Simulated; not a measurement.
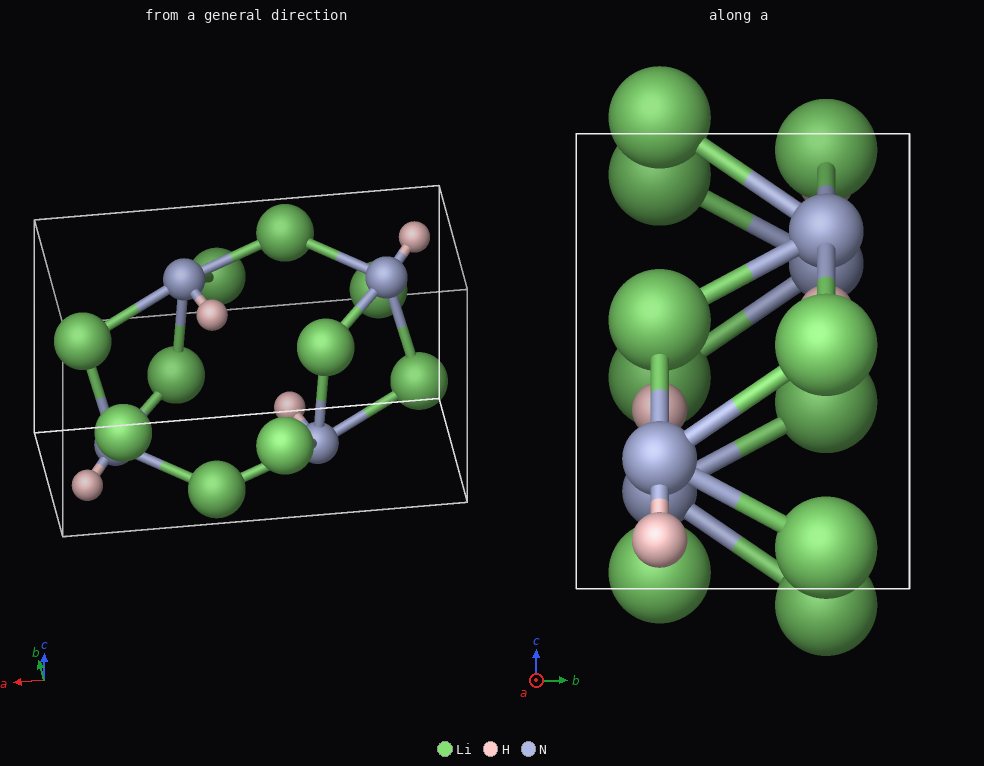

View from a general direction and along the a axis, drawn as a ball-and-stick model. Atoms at the boundary of the conventional unit cell (the box) are drawn once for each face, edge or corner they touch.

The cell is given by a = 7.839 Å, b = 3.600 Å, c = 4.917 Å, α = 90.00°, β = 90.00°, γ = 90.00°.

Q: What is the chemical formula?

A: Li2HN. The cell holds 8 Li, 4 H, 4 N, counting shared atoms by their share.

Q: What is the Hermann-Mauguin symbol of the space group?

A: Pnma (No. 62), with Li on 4c, Li on 4c, H on 4c and N on 4c.

Q: What lies around H?

A: Each H has one N at about 1.0 Å.

Q: How do the bonded atoms link up through the crystal?

A: With all bonds counted the structure is a three-dimensional framework. Leaving out the bonds to Li, what remains is separate HN groups.

The structure was taken from a structure listed in the Materials Project. Earlier steps of the study may have refined or changed the cell and positions. The program was used for an electronic-structure calculation on it.

Cost: a run of the calculation behind this (16 atoms in its input) took 26 s on one thread of Arm Neoverse V2. The command was `dft run input.yaml --threads 1 --pin off --max-ram 2560MiB --backend cpu --events-out ev --progress --plain --runs-dir out`. The host was shared with other jobs. The program was a development build.
